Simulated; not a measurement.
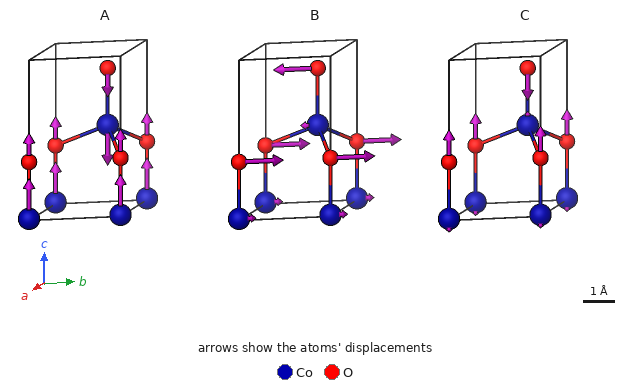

Three optical modes of a crystal of CoO at the zone centre, in no order (one member of each degenerate set). Displacements are drawn as purple arrows; their common scale and sign are arbitrary. The picture is a ball-and-stick view of the cell of the calculation, seen slightly off an axis.

Method: DFT PBEsol, scalar-relativistic, plane waves, PAW. Settings: plane-wave cutoff 420 eV; k-point mesh 18 × 18 × 8; occupations gaussian; smearing width 0.2 eV; collinear spin.

The frequencies depend somewhat on the k-mesh and the smearing.

Q: Rank the modes by frequency, softest first.

A: A (174 cm⁻¹), B (400 cm⁻¹), C (506 cm⁻¹). A, B₁: All motion is along c; atoms of one kind move against one another, with no net shift of any sublattice; the kinetic energy is shared as Co 88 %, O 12 %. B, E₂: All motion is along b; atoms of one kind move against one another, with no net shift of any sublattice; it stretches the Co–O bonds (1.92 Å); the kinetic energy is shared as O 84 %, Co 16 %. C, B₁: All motion is along c; atoms of one kind move against one another, with no net shift of any sublattice; it stretches the shortest Co–O bonds (1.87 Å); the kinetic energy is shared as O 88 %, Co 12 %. The crystal is metallic in this run.

Time and hardware: the PBEsol phonon run behind this took 40 min on 4 threads of Intel Xeon 6975P-C (Granite Rapids), with a peak memory of 7.7 GiB. Launch command: `dft run input.yaml --threads 4 --pin off --max-ram 12288MiB --backend cpu --events-out ev --progress --plain --runs-dir out`. The host was shared with other jobs. The program was a development build.
